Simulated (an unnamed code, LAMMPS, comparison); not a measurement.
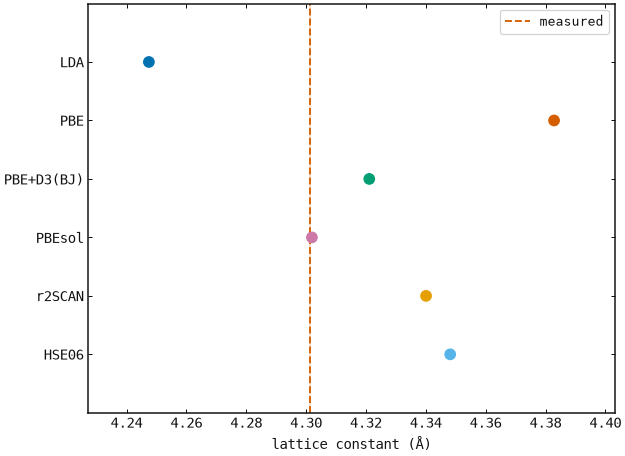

Lattice constant a (P6_3mc, standard setting) by several levels of theory beside the measured value for CdSe (wurtzite), space group P6_3mc (No. 186).

The measurement: x-ray pair distribution function refinement; bulk reference powder, with some stacking faults.

Settings: LDA: 420 eV, k mesh 9×9×6, own relaxed cell; PBE: 420 eV, k mesh 9×9×6, own relaxed cell; PBE+D3(BJ): 420 eV, k mesh 9×9×6, own relaxed cell; PBEsol: 420 eV, k mesh 9×9×6, own relaxed cell; r2SCAN: 500 eV, k mesh 9×9×4, own relaxed cell; HSE06: 420 eV, k mesh 6×6×2, own relaxed cell.

The measured value is 4.3014 ± 0.0004 Å. Nearest: PBEsol. From nearest to farthest: PBEsol 4.302 (under 0.05 % off); PBE+D3(BJ) 4.321 (+0.5 %); r2SCAN 4.340 (+0.9 %); HSE06 4.348 (+1.1 %); LDA 4.247 (−1.3 %); PBE 4.383 (+1.9 %) (values in Å). The measurement lies within the span of the levels: LDA falls short and PBE overshoots, the usual pattern of over- and underbinding.

How it was computed, with the unnamed code: density functional and related methods for the ideal system with static nuclei, beside a published experiment.

measurement temperature 300 K.

Caveats: about the measurement: bulk sample contains stacking faults (about 33% in the alternative refinement); value is from the fault-free wurtzite model; about the measurement and the calculation: same lattice constant of the wurtzite phase, 300 K powder against static ideal crystal; runs made as convergence tests (coarser mesh, lower cutoff, thinner slab) are left out here.

Notes kept with the whole set of runs made for this paper; some concern runs or levels that aren't shown here:
- Warning in the output of PBE, cutoff lowered to 240 eV probe on 6×6×4, PBE, cutoff lowered to 240 eV relax on 9×9×4, PBE, cutoff lowered to 240 eV relax on 9×9×6, PBE, cutoff lowered to 240 eV tight on 9×9×6: Warning: basis.ecutwfc = 240 eV is below the records' recommended 420 eV, and the density's cutoff is lower with it unless basis.ecutrho_ratio is high enough to keep the records' density cutoff: compare with a run at a higher cutoff
- Levels with a program named in square brackets are cheap methods (force fields, semi-empirical and tight-binding models, small bases), run as shipped; force fields were fitted by their makers to measured properties of such substances, so their agreement is no prediction.
- The levels marked 'coarse k mesh' or 'cutoff lowered' are unconverged on purpose, to show what the saving costs.
- The runs used are flagged as follows: the cutoff lies below the one recommended for the datasets (PBE, cutoff lowered to 240 eV probe on 6×6×4, PBE, cutoff lowered to 240 eV relax on 9×9×4, PBE, cutoff lowered to 240 eV relax on 9×9×6, PBE, cutoff lowered to 240 eV tight on 9×9×6).
- A check of the database entry that serves as start cell says: inner coordinate of an old entry. It is no reference to that extent; relaxed levels don't depend on it.
- Finished on this crystal but giving none of the quantities compared: PBEsol+SOC, G0W0 on PBE, HSE06+SOC, LC-wPBE.
- A G0W0 on PBE run 'gw' ended as timeout; a repeat with other settings finished and is the one used.

Cost: 19 of the runs behind this (inputs of 4 atoms) needed 0.26 s to 8 min of wall time each (median 21 s), on 1 to 4 threads of various AMD EPYC, Arm Neoverse and Intel Xeon processors. For example: PBEsol single point in the unnamed code, 1 s on 4 threads; PBE single point in the unnamed code (2 runs), 4 to 7.8 s each on one thread; PBEsol cell relaxation in the unnamed code (2 runs), 6.3 to 9.9 s each on 4 threads; r2SCAN cell relaxation in the unnamed code, 24 s on 4 threads; PBE cell relaxation in the unnamed code (7 runs), 15 s to 8 min each on 1 to 2 threads; PBE+D3(BJ) cell relaxation in the unnamed code, 61 s on 2 threads. Each time covers all that its run computed. The hosts were shared, so the times are rough. The unnamed code was a development build.
